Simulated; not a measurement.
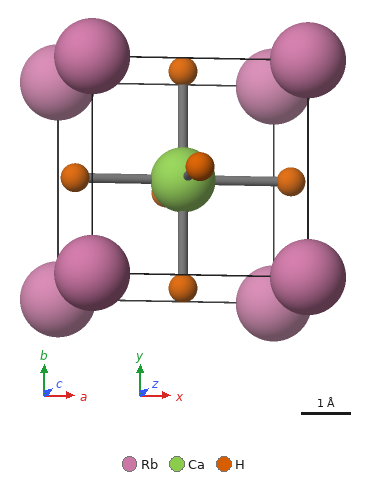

A scan of a crystal of RbCaH₃ (Pm-3m): the cell is strained equally along x and y, with the atoms kept at their fractional coordinates. x, y and z are the Cartesian axes of the input. The picture shows the reference cell. Style: ball-and-stick. Shown: the cell of the calculation, along the c axis, with a slight tilt.

Computed with an electronic-structure code, DFT LDA, scalar-relativistic, plane waves, PAW. Set-up: plane-wave cutoff 420 eV; k-point mesh 6 × 6 × 6; occupations gaussian; smearing width 0.05 eV; no spin polarisation. Energies (free energies at the smearing named) are counted from the cell as listed in its source, which wasn't relaxed.

Input file:
```yaml
crystal:
  lattice:
    - [4.547, 0.0, 0.0]
    - [0.0, 4.547, 0.0]
    - [0.0, 0.0, 4.547]
  atoms:
    - { symbol: Rb, position: [0.0, 0.0, 0.0] }
    - { symbol: Ca, position: [0.5, 0.5, 0.5] }
    - { symbol: H, position: [0.0, 0.5, 0.5] }
    - { symbol: H, position: [0.5, 0.0, 0.5] }
    - { symbol: H, position: [0.5, 0.5, 0.0] }
basis:
  ecutwfc: 420
kpoints:
  mp_grid: { grid: [6, 6, 6] }
hamiltonian:
  xc: lda
scf:
  occupations: { method: gaussian, width: 0.05 }
output:
  forces: true
  stress: true
  eigenvalues: true
```

Q: Predict the energy profile (the strain: −0.1000, −0.0750, −0.0500, −0.0250, 0.0000, 0.0250, 0.0500, 0.0750, 0.0875, 0.1000).

A:
| strain | ΔE (meV/atom) |
| --- | --- |
| −0.1000 | 30.5 |
| −0.0750 | 2.8 |
| −0.0500 | −9.7 |
| −0.0250 | −9.8 |
| 0.0000 | 0.0 |
| 0.0250 | 17.8 |
| 0.0500 | 42.0 |
| 0.0750 | 71.2 |
| 0.0875 | 87.3 |
| 0.1000 | 104.3 |

The lowest computed point lies at the strain −0.025 (−9.8 meV/atom). The end points stand at 30.5 meV/atom (−0.10) and 104.3 meV/atom (0.10). The unrelaxed reference is under a pressure of −2.4 GPa, which tilts the curve. The distortion takes the space group from Pm-3m to P4/mmm. At the strain −0.10 the cell of the drawing goes a 4.547 → 4.092 Å, b 4.547 → 4.092 Å.

Run times: 10 of the runs behind this (LDA single point; inputs of 5 atoms) took 2.8 to 4 s of wall time each (median 3 s), on one thread of Arm Neoverse N1 (where recorded). Some hosts were shared, so the times are rough. The program was a development build.
